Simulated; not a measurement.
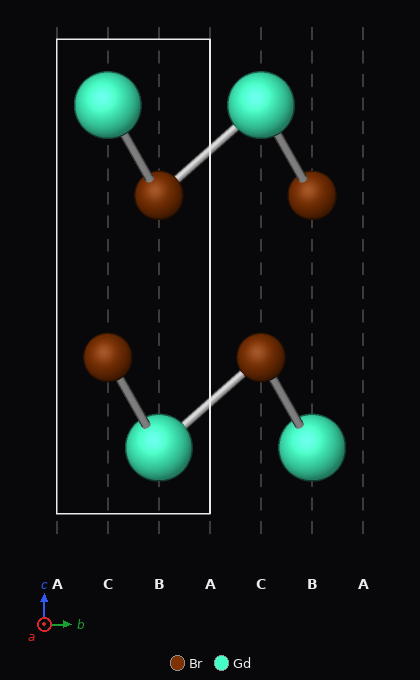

The picture looks along a close-packed row of the hexagonal mesh; c points upwards. The dashed lines mark the three columns A (0, 0), B (1/3, 2/3) and C (2/3, 1/3). The sequence starts with the first layer at or above the cell's origin.

GdBr: coordinates from a relaxation with DFT PBEsol, scalar-relativistic, plane waves, PAW.

Q: Read off the stacking sequence over one period.

A: Gd(B) – Br(C) – Br(B) – Gd(C) (four layers in 10.16 Å).

Heights of the layers:

```tsv
layer	atoms (column)	height (Å)	to next (Å)
1	Gd(B)	1.41	1.93
2	Br(C)	3.34	3.47
3	Br(B)	6.81	1.93
4	Gd(C)	8.74	2.83
```

The PBEsol cell relaxation behind this (4 atoms in its input) took 2.4 min of wall time on 4 threads (processor not recorded). The program was a development build.
